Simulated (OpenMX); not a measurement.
# A series of single points on NbW

System: NbW (Cmmm, 2 atoms in the cell).
Method: Kohn-Sham DFT of a periodic cell, PBE, OpenMX 2013 PBE set, no spin polarisation (OpenMX 3.8.5).

The 7 runs differ only in the geometry, by an even scaling of the cell at fixed fractional positions. The structure derives from a Materials Project entry.

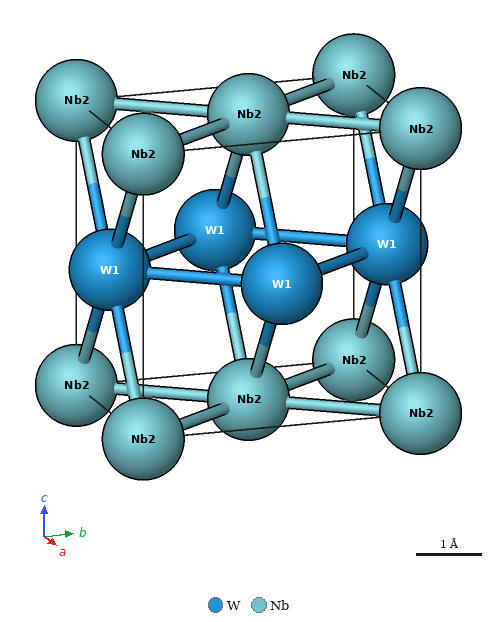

Figure 1. The structure of run 4 (ball-and-stick view of the cell 2 times as large as that of the calculation, set on its symmetry axes, seen slightly off an axis; atoms are numbered from 1 in the order of the input). An atom can appear more than once, as a periodic image.

**Input of run 4**
```
System.CurrrentDirectory             ./
System.Name                          NbW
DATA.PATH                            ./DFT_DATA13
level.of.stdout                      1
level.of.fileout                     1
Species.Number                       2
<Definition.of.Atomic.Species
  W   W7.0-s3p2d2f1          W_PBE13
  Nb  Nb7.0-s3p2d2           Nb_PBE13
Definition.of.Atomic.Species>

Atoms.Number                         2
Atoms.SpeciesAndCoordinates.Unit     FRAC
<Atoms.SpeciesAndCoordinates
    1  W     0.5000000000    0.5000000000    0.5000000000   6.000  6.000
    2  Nb    0.0000000000    0.0000000000    0.0000000000   6.500  6.500
Atoms.SpeciesAndCoordinates>

Atoms.UnitVectors.Unit               Ang
<Atoms.UnitVectors
     1.6174292500   -2.2736268592    0.0000000000
     1.6174292500    2.2736268592    0.0000000000
     0.0000000000    0.0000000000    4.5984946638
Atoms.UnitVectors>

scf.XcType                           GGA-PBE
scf.SpinPolarization                 off
scf.ElectronicTemperature            580.226
scf.energycutoff                     400.0
scf.maxIter                          100
scf.EigenvalueSolver                 band
scf.Kgrid                            11 11 7
scf.Mixing.Type                      rmm-diisk
scf.Init.Mixing.Weight               0.05
scf.Min.Mixing.Weight                0.001
scf.Max.Mixing.Weight                0.3
scf.Mixing.History                   25
scf.Mixing.StartPulay                8
scf.criterion                        1.0e-8
scf.stress.tensor                    on
MD.Type                              nomd
```

Command:
```bash
openmx NbW.dat -nt 1 > NbW.std
```

Run 5 has the same physical settings and fractional positions; its lattice vectors (Å) are:
```
   1.628141   -2.288684    0.000000
   1.628141    2.288684    0.000000
   0.000000    0.000000    4.628949
```

**Results, with one run withheld**

```tsv
run	volume per atom (Å³)	free energy per atom, from the lowest run given (meV)
1	15.896	65.34
2	16.234	31.01
3	16.572	9.68
4	16.911	0.00
5	17.249	?
6	17.587	11.20
7	17.925	30.06
```

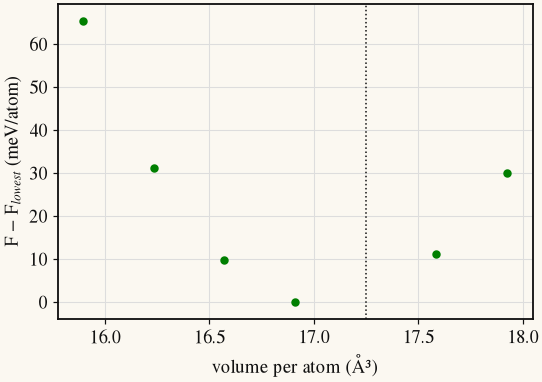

Figure 2. Free energy per atom of the runs given; the dotted line marks run 5.

Estimate the energy of run 5 from the others.

A cubic polynomial in V^(−2/3) (the Birch–Murnaghan form), fitted to the 6 runs given, misses them by at most 0.01 meV per atom. With x = V^(−2/3) − 0.15227 Å⁻², it reads F = 1.3118 + 3310.8 x + 1.2677e+06 x² + 1.2107e+06 x³ (meV per atom). At run 5 it gives 0.87 meV per atom, and the run itself gives 0.90. The fit has its minimum at 17.049 Å³ per atom, where V d²F/dV² gives 240 GPa. Cell shape and fractional positions are held, so this is the stiffness under even scaling; the relaxed bulk modulus wasn't computed.

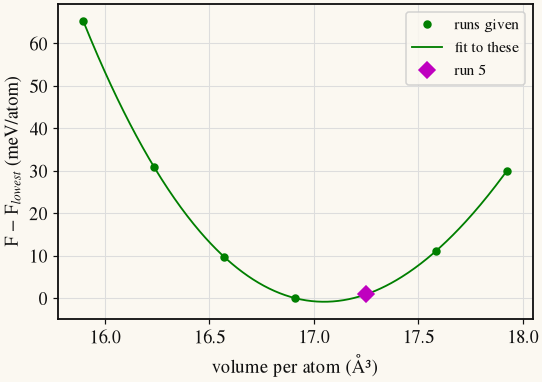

Figure 3. The fit and the withheld run.

**Some lines of the output (run 5)**
```
[...]
  Cell_Volume =    232.802074204084 (Bohr^3)
        Total energy (Hartree) at MD = 1
   kloop=0
   kloop=1
   kloop=423
```

Notes: Spin–orbit coupling is left out, which matters for W. With a small basis of atomic orbitals these values can differ much from converged plane-wave results.

Timing: 7 timed runs behind this (PBE single point; inputs of 2 atoms) needed 4.5 to 5.8 min of wall time each (median 4.9 min), on one thread of Intel Xeon Platinum 8488C (Sapphire Rapids). The hosts were shared, so the times are rough.
